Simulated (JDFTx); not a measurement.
## A series of single points on Sb

System: Sb (P2₁/m, 2 atoms in the cell).
Method: Kohn-Sham DFT of a periodic cell, PBEsol, PseudoDojo-SR-PBEsol-0.4.1-standard, no spin polarisation (JDFTx 1.7.0 (patched build)).

The 7 runs differ only in the geometry, by an even scaling of the cell at fixed fractional positions. The structure derives from a Materials Project entry.

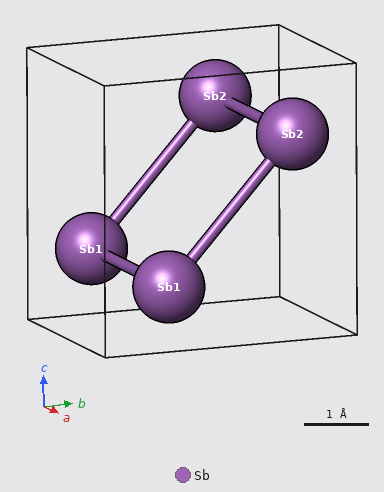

Figure 1. The structure of run 4 (ball-and-stick view of the cell of the calculation, seen slightly off an axis; atoms are numbered from 1 in the order of the input). An atom can appear more than once, as a periodic image.

## Input of run 4
```
lattice \
    5.9004846310     0.0000000000    -0.0735386921 \
    0.0000000000     8.2156183419     0.0000000000 \
    0.0000000000     0.0000000000     8.3258536256
coords-type Lattice
ion Sb     0.0113890000     0.2500000000     0.2411660000 1
ion Sb     0.9886110000     0.7500000000     0.7588340000 1

ion-species pseudo/Sb.upf
elec-cutoff 40 320
elec-ex-corr gga-PBEsol
kpoint-folding 9 6 6
elec-smearing Fermi 0.0018374661
elec-n-bands 22
electronic-SCF nIterations 100 energyDiffThreshold 1e-09
electronic-minimize nIterations 30 energyDiffThreshold 1e-7
forces-output-coords Cartesian

dump-name run.$VAR
dump End Ecomponents EigStats BandEigs Kpoints Forces Stress
```

Command:
```bash
jdftx -c 1 -i Sb.in -o Sb.out
```

Lattice vectors (Å) and fractional positions of run 4:
```
   3.122402    0.000000    0.000000
   0.000000    4.347518    0.000000
  -0.038915    0.000000    4.405852
Sb  0.011389  0.250000  0.241166
Sb  0.988611  0.750000  0.758834
```

Run 6 differs from it as follows:
```diff
-    5.9004846310     0.0000000000    -0.0735386921 \
-    0.0000000000     8.2156183419     0.0000000000 \
-    0.0000000000     0.0000000000     8.3258536256
+    5.9781314910     0.0000000000    -0.0745064175 \
+    0.0000000000     8.3237309813     0.0000000000 \
+    0.0000000000     0.0000000000     8.4354168956
```

## Results, with one run withheld

```tsv
run	volume per atom (Å³)	free energy per atom, from the lowest run given (meV)	pressure (GPa)
1	28.110	2.90	1.37
2	28.708	0.00	0.01
3	29.306	1.88	−1.19
4	29.904	8.01	−2.27
5	30.502	17.92	−3.22
6	31.100	?	?
7	31.698	47.48	−4.83
```

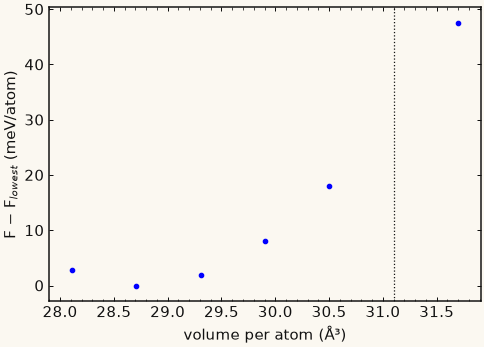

Figure 2. Free energy per atom of the runs given; the dotted line marks run 6.

Estimate the energy of run 6 from the others.

A cubic polynomial in V^(−2/3) (the Birch–Murnaghan form), fitted to the 6 runs given, misses them by under 0.01 meV per atom. With x = V^(−2/3) − 0.10435 Å⁻², it reads F = 5.0928 − 4675 x + 1.0625e+06 x² + 3.1035e+06 x³ (meV per atom). At run 6 it gives 31.20 meV per atom, and the run itself gives 31.20. The slope of the fit gives a pressure −dF/dV of −3.98 GPa there, and the run prints −4.07 GPa. The two needn't agree exactly: the fit is approximate, and the printed stress is taken on a finite basis. The fit has its minimum at 28.761 Å³ per atom, where V d²F/dV² gives 60.8 GPa. Cell shape and fractional positions are held, so this is the stiffness under even scaling; the relaxed bulk modulus wasn't computed.

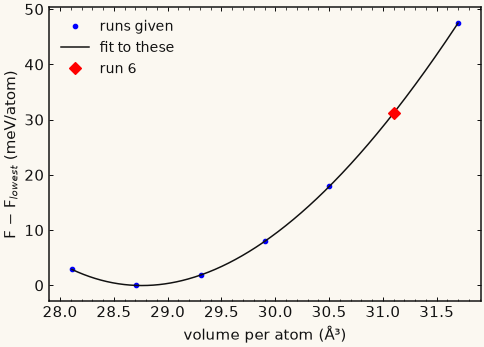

Figure 3. The fit and the withheld run.

## Some lines of the output (run 6)
```
[...]
unit cell volume = 419.749
     Etot =     -160.6713408898180546
        F =     -160.6718303872530953
	HOMO-LUMO gap: +0.000276
	Optical gap  : +0.019666 at state 67 ( [ +0.333333 +0.000000 +0.500000 ] spin 0 )
```

Timing: 7 timed runs behind this (PBEsol equation of state; inputs of 2 atoms) took 5.2 to 6.2 min of wall time each (median 5.6 min), on one thread of Intel Xeon at 2.7 GHz. The hosts were shared with other jobs, which can slow a run.
